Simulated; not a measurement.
## SrTiO$_{3}$: single-point calculation

- system: SrTiO$_{3}$ (Pm-3m, 5 atoms in the cell)
- method: DFT, LDA, all-electron LAPW, scalar-relativistic; levels at fixed fractional wave vectors of a strained or displaced cell, no spin polarisation

The structure derives from an entry of the Crystallography Open Database. It belongs to a series of runs on one base structure; here: under 7 GPa.

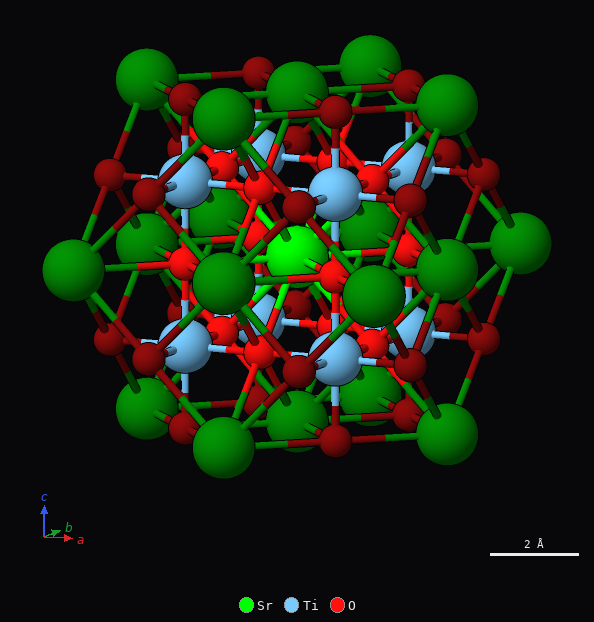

Fig. 1: The input geometry (ball-and-stick view of the cell of the calculation, seen at an oblique angle; neighbours outside the cell are drawn fainter). An atom can appear more than once, as a periodic image.

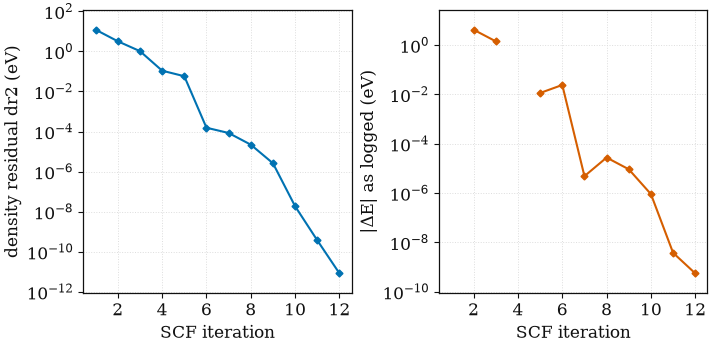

Fig. 2: Convergence of the self-consistent field: density residual dr2 and size of the energy change against the SCF iteration. The residual falls at every step.

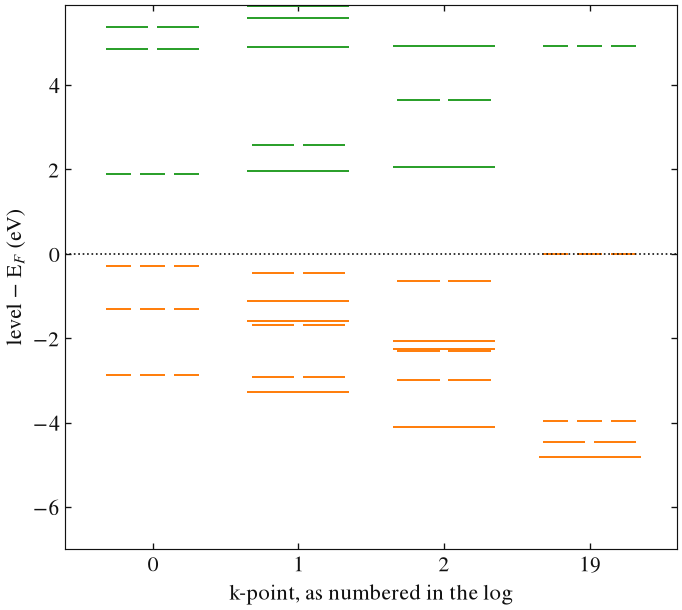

Fig. 3: Kohn–Sham levels near the Fermi level (dotted) at the few k-points that the log prints; levels within 0.02 eV of each other stand side by side. Among these points the highest filled and lowest empty levels are 1.90 eV apart, which is the gap on the mesh.

The input that produced these results follows, with the program's output.

Input
```yaml
crystal:
  lattice:
    - [3.81292310412, 0.0, 0.0]
    - [0.0, 3.81292310412, 0.0]
    - [0.0, 0.0, 3.81292310412]
  atoms:
    - { symbol: Sr, position: [0.5, 0.5, 0.5] }
    - { symbol: Ti, position: [0.0, 0.0, 0.0] }
    - { symbol: O, position: [0.5, 0.0, 0.0] }
    - { symbol: O, position: [0.0, 0.5, 0.0] }
    - { symbol: O, position: [0.0, 0.0, 0.5] }
kpoints:
  mp_grid: { grid: [6, 6, 6] }
scf:
  occupations: { method: fixed }
  convergence: { dr2_threshold: 1.0e-10 }
hamiltonian:
  xc: lda
  pseudopotentials: { kind: all_electron, lapw: { basis_error: 0.0005 } }
output:
  forces: true
  stress: true
  eigenstates:
    kpoints:
      - [0.0, 0.0, 0.0]
      - [0.5, 0.5, 0.5]
      - [-0.5, -0.5, 0.0]
      - [-0.5, 0.0, -0.5]
      - [0.0, -0.5, -0.5]
      - [0.0, -0.5, 0.0]
      - [0.0, 0.0, -0.5]
      - [-0.5, 0.0, 0.0]
  eigenvalues: true
```

Launch command:
```bash
dft run input.yaml --threads 1 --pin off --max-ram 3072MiB --backend cpu --events-out ev --progress --plain --runs-dir out
```

Output
```
LAPW: plane waves up to 10.985 Å⁻¹, error target 5.0e-4 eV per atom; small_component_spin mean_spin; O in spheres of 0.890 Å, 8 of its electrons in bands, Dirac shells []; Ti in spheres of 1.016 Å, 20 of its electrons in bands, Dirac shells []; Sr in spheres of 1.028 Å, 28 of its electrons in bands, Dirac shells [] (how accurate: hamiltonian.pseudopotentials.lapw.basis_error, Limitations)
Engine: dft, aarch64-unknown-linux-gnu
Pseudopotentials: kind: all_electron
Pseudopotential: Sr, LAPW, valence charge 28, lapw/all_electron/scalar/gaussian/Sr, Koelling and Harmon's equation, gaussian nucleus
Pseudopotential: Ti, LAPW, valence charge 20, lapw/all_electron/scalar/gaussian/Ti, Koelling and Harmon's equation, gaussian nucleus
Pseudopotential: O, LAPW, valence charge 8, lapw/all_electron/scalar/gaussian/O, Koelling and Harmon's equation, gaussian nucleus
Functional definition: SPW92
  exchange = slater_x
  correlation = pw_c
davidson cushion auto → on  (no smearing: the cushion is to keep the highest requested band from converging to the state above it; pin scf.eigensolver.cushion to override)
Crystal: 5 atoms, lattice volume = 55.434 Å³
Basis set: ecut = 459.73463471879825 eV, 1237 PW (Γ), exchange–correlation at level 2
Bands: 44, of which v1, the nominal top of the filled ones, is band 36 counted from 1 (35 counted from 0)
Symmetry: 48 space group operations
Space group: Pm-3m (ITA 221), of the structure as read, at distance tolerance 3.8e-5 Å
k-points: 20 of 216
Non-local potential: Sr, projectors of the file, none
Non-local potential: Ti, projectors of the file, none
Non-local potential: O, projectors of the file, none
Initial density: superposition of atomic densities (chi_scale 0.1, normalization cell, long waves kept (reshape's long-wave potential 0.00 eV rms))
Initial wavefunctions: plane waves of lowest kinetic energy (no species holds an atomic orbital)
Functional: x = slater, c = lda
iter 1 solved again at ethr=1.69e-2 eV; its pass at ethr=1.00e-1 eV (dr2=1.21e1 eV) is discarded
SCF iter   1: F=—  HF=-115727.119918 eV  |F-HF|=—  |Δ(HF+E_count)|=         —  Δρ=1.44e-1  dr2=1.21e1  ethr=1.69e-2  ⟨swp⟩=2.0  Hψ=5576  notcnv=0
preconditioner: auto → Resta (q_TF=auto, 2.850 Å⁻¹)  ε∞=3.3  [insulator: Δε(μ)=5.839 eV  Ē_g=20.471 eV  n_scr=18 (ndim 8)  ℏωp=30.7 eV  f_vac=0.000  ε∞_Penn≈3.3]
SCF iter   2: F=—  HF=-115722.878481 eV  |F-HF|=—  |Δ(HF+E_count)|=    4.24e0  Δρ=6.69e-2  dr2=3.20e0  ethr=1.68e-2  ⟨swp⟩=3.0  Hψ=2806  notcnv=0
SCF iter   3: F=—  HF=-115721.445672 eV  |F-HF|=—  |Δ(HF+E_count)|=    1.43e0  Δρ=4.06e-2  dr2=1.03e0  ethr=4.45e-3  ⟨swp⟩=3.0  Hψ=2729  notcnv=0
SCF iter   4: F=—  HF=-115721.175672 eV  |F-HF|=—  |Δ(HF+E_count)|=         —  Δρ=1.14e-2  dr2=1.09e-1  ethr=1.43e-3  ⟨swp⟩=3.0  Hψ=2776  notcnv=0
the basis was enlarged: its passes take 165.8 KiB over the memory plan, 1 of 1 planned eigensolver slots
SCF iter   5: F=—  HF=-115721.164179 eV  |F-HF|=—  |Δ(HF+E_count)|=   1.15e-2  Δρ=8.75e-3  dr2=5.77e-2  ethr=1.51e-4  ⟨swp⟩=3.0  Hψ=2828  notcnv=0
iter 6 solved again at ethr=2.16e-7 eV; its pass at ethr=8.01e-5 eV (dr2=1.56e-4 eV) is discarded
SCF iter   6: F=—  HF=-115721.139874 eV  |F-HF|=—  |Δ(HF+E_count)|=   2.43e-2  Δρ=5.33e-4  dr2=1.55e-4  ethr=2.16e-7  ⟨swp⟩=3.0  Hψ=4836  notcnv=0  defer=1
SCF iter   7: F=—  HF=-115721.139879 eV  |F-HF|=—  |Δ(HF+E_count)|=   4.86e-6  Δρ=3.49e-4  dr2=8.48e-5  ethr=2.15e-7  ⟨swp⟩=3.0  Hψ=2922  notcnv=0
SCF iter   8: F=—  HF=-115721.139851 eV  |F-HF|=—  |Δ(HF+E_count)|=   2.76e-5  Δρ=1.74e-4  dr2=2.21e-5  ethr=1.18e-7  ⟨swp⟩=2.5  Hψ=2777  notcnv=0
SCF iter   9: F=—  HF=-115721.139842 eV  |F-HF|=—  |Δ(HF+E_count)|=   9.25e-6  Δρ=5.91e-5  dr2=2.61e-6  ethr=3.06e-8  ⟨swp⟩=3.0  Hψ=2808  notcnv=0
SCF iter  10: F=—  HF=-115721.139841 eV  |F-HF|=—  |Δ(HF+E_count)|=   9.07e-7  Δρ=4.63e-6  dr2=1.86e-8  ethr=3.63e-9  ⟨swp⟩=3.0  Hψ=2838  notcnv=0
SCF iter  11: F=—  HF=-115721.139841 eV  |F-HF|=—  |Δ(HF+E_count)|=   3.77e-9  Δρ=7.68e-7  dr2=3.72e-10  ethr=2.58e-11  ⟨swp⟩=3.0  Hψ=2890  notcnv=0
SCF iter  12: F=-115721.139841 eV  HF=-115721.139841 eV  |F-HF|=7.28e-11  |Δ(HF+E_count)|=  5.53e-10  Δρ=1.41e-7  dr2=8.33e-12  ethr=1.58e-11 (applied; sched 1.00e-12)  ⟨swp⟩=2.0  Hψ=2760  notcnv=0
SCF 1 converged in 12 iterations: F = -115721.139841 eV  dr2 = 8.33e-12
NSCF: frozen V_eff on 8 k-points
SCF converged after 12 iterations
Free energy (F): -115721.139841 eV
Harris-Foulkes:  -115721.139841 eV  (|F-HF|=7.28e-11)
Internal energy: -115721.139841 eV  (E = F + TS)
E sigma→0 (E₀):  -115721.139841 eV
Fermi energy:    11.710933 eV
--- Per-component energies (eV) ---
  E_band       = -9758.700583
  E_kinetic    = 118453.784828
  E_xc         = -4526.097928
  E_electrostatic = -229648.826741  (all electrons and nuclei)
  E_smearing   = -0.000000  (= −TS)
  E_closure    = 0.000000  (closes the sum)
  E_atoms      = -115677.892238  (free atoms, spherical and without spin; not in F)
  Σ components = -115721.139841   (vs F -115721.139841, Δ=0.00e0)
  Basis errors (estimates in eV, not in F): energy 2.2e-4 per atom: plane waves 2.1e-4 (1.2e-4 summed), levels above the bands 0.0e0, relativity 1.2e-8, radial functions 1.8e-5, core shells 1.3e-13; eigenvalues (radial functions only) 1.8e-6; not estimated: angular momenta, meshes, grids; target (lapw.basis_error) 5.0e-4; muffin-tin radii O 0.890 Å, Ti 1.016 Å, Sr 1.028 Å
--- Forces (eV/Å), atoms counted from 1 ---
  atom   1  Sr    -0.00000000    -0.00000000     0.00000000
  atom   2  Ti     0.00000000    -0.00000000     0.00000000
  atom   3  O     -0.00000000    -0.00000000    -0.00000000
  atom   4  O      0.00000000    -0.00000000    -0.00000000
  atom   5  O      0.00000000    -0.00000000    -0.00000000
  max |Σ_I F_I| component: 2.56e-30 eV/Å
--- Stress (GPa, compression-positive) ---
        7.140833      -0.000000       0.000000
       -0.000000       7.140833      -0.000000
        0.000000      -0.000000       7.140833
  P = ⅓ Tr σ = 7.1408 GPa (71.408 kbar)
--- Band table (eV; the first three rows and the last of 20) ---
  k-point 0: bands = ["-517.1916", "-488.2885", "-488.2885", "-488.2885", "-425.5871", "-425.5871", "-425.5871", "-312.0266", "-235.0629", "-235.0629", "-235.0629", "-107.6305", "-107.6305", "-107.6295", "-107.6295", "-107.6295", "-43.7683", "-20.5939", "-20.4173", "-20.4173", "-20.4173", "-5.6847", "-4.6139", "-4.6139", "-2.6563", "-2.6563", "-2.6563", "8.8408", "8.8408", "8.8408", "10.3925", "10.3925", "10.3925", "11.4155", "11.4155", "11.4155", "13.6095", "13.6095", "13.6095", "16.5645", "16.5645", "17.0913", "17.0913", "18.3651"]
  k-point 1: bands = ["-517.1916", "-488.2885", "-488.2885", "-488.2885", "-425.5871", "-425.5871", "-425.5871", "-312.0266", "-235.0629", "-235.0629", "-235.0629", "-107.6305", "-107.6305", "-107.6295", "-107.6295", "-107.6295", "-43.7677", "-20.6219", "-20.4161", "-20.4161", "-20.4059", "-5.7212", "-4.6006", "-4.5877", "-2.6400", "-2.6400", "-2.4331", "8.4464", "8.7991", "8.7991", "10.0128", "10.0128", "10.1196", "10.5859", "11.2508", "11.2508", "13.6599", "14.2782", "14.2782", "16.6169", "17.2975", "17.5822", "17.6581", "19.0370"]
  k-point 2: bands = ["-517.1916", "-488.2885", "-488.2885", "-488.2885", "-425.5871", "-425.5871", "-425.5871", "-312.0266", "-235.0629", "-235.0629", "-235.0629", "-107.6305", "-107.6305", "-107.6295", "-107.6295", "-107.6295", "-43.7665", "-20.6752", "-20.4138", "-20.4138", "-20.3850", "-5.9021", "-4.5737", "-4.3185", "-2.6069", "-2.6069", "-2.0661", "7.5969", "8.7229", "8.7229", "9.4022", "9.4022", "9.4635", "9.6512", "11.0703", "11.0703", "13.7652", "15.3615", "15.3615", "16.6443", "18.4874", "18.6329", "18.7883", "20.0441"]
  k-point 19: bands = ["-517.1916", "-488.2885", "-488.2885", "-488.2885", "-425.5871", "-425.5871", "-425.5871", "-312.0266", "-235.0629", "-235.0629", "-235.0629", "-107.6305", "-107.6305", "-107.6295", "-107.6295", "-107.6295", "-43.7612", "-20.5108", "-20.5108", "-20.5108", "-20.5022", "-4.0840", "-4.0840", "-4.0840", "-3.0328", "-3.0328", "-3.0328", "6.9033", "7.2553", "7.2553", "7.7491", "7.7491", "7.7491", "11.7109", "11.7109", "11.7109", "16.6396", "16.6396", "16.6396", "18.8907", "18.8907", "18.8907", "20.9985", "20.9985"]
```

Results in brief

| quantity | value |
| --- | --- |
| outcome | converged |
| space group (tolerance 0.01 Å) | Pm-3m (221) |
| electrons in bands | 72 |
| free energy | −115721.1398 eV |
| Fermi energy | 11.711 eV |
| gap on the k-point mesh | 1.90 eV |
| pressure | 7.14 GPa |
| largest force (length of the vector) | under 0.001 eV/Å |
| hardware | 1 thread of Arm Neoverse V1, 24 GiB of memory available, shared host |
| wall time | 41 s |
| peak memory | 0.47 GiB |

Notes

The cell is under a pressure of 7.1 GPa at this level, so it is not at its volume of zero pressure.
